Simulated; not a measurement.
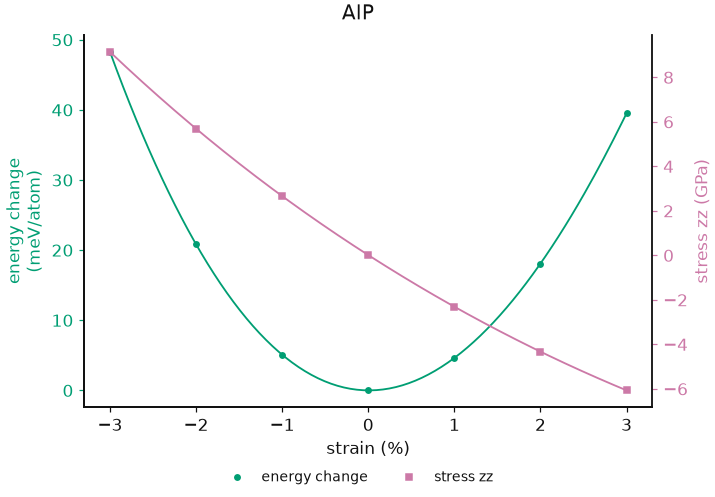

Plotted: energy change and stress zz against strain for AlP, space group F-43m (No. 216).

Cell as given: a = 3.894 Å, b = 3.894 Å, c = 5.507 Å, α = 90.00°, β = 90.00°, γ = 90.00°; 4 atoms.

Method: energy, stress and cell of a relaxed crystal along a series of strains, atoms and what the cell freedom names relaxed within the symmetry; stress is positive in compression; plane waves with PAW datasets, Γ-centred k mesh; energies extrapolated to zero smearing. Level: PBE, no spin polarisation.

```json
{"setting": "wave cutoff", "value": "420 eV"}
{"setting": "k mesh", "value": "8×8×6"}
{"setting": "occupations", "value": "Gaussian"}
{"setting": "smearing width", "value": "0.02 eV"}
{"setting": "strain kind", "value": "isotropic"}
{"setting": "cell freedom", "value": "cell held, all vectors scaled"}
```

Q: Is the given structure stable along this path?

A: Yes: the energy rises on both sides of the starting structure, which is therefore a minimum along this path.

Q: Read off the course of the stress zz.

A: It falls from 9.14 GPa at strain −3 % to −6.07 GPa at 3 %, and changes sign near 0 %.

Time and hardware: 7 timed runs behind this (PBE single point; inputs of 4 atoms) took 1.7 to 5.3 s of wall time each (median 1.9 s), on one thread of AMD EPYC 7R43 (Zen 3) or AMD EPYC 9R45 (Zen 5). The hosts were shared with other jobs. The program was a development build.
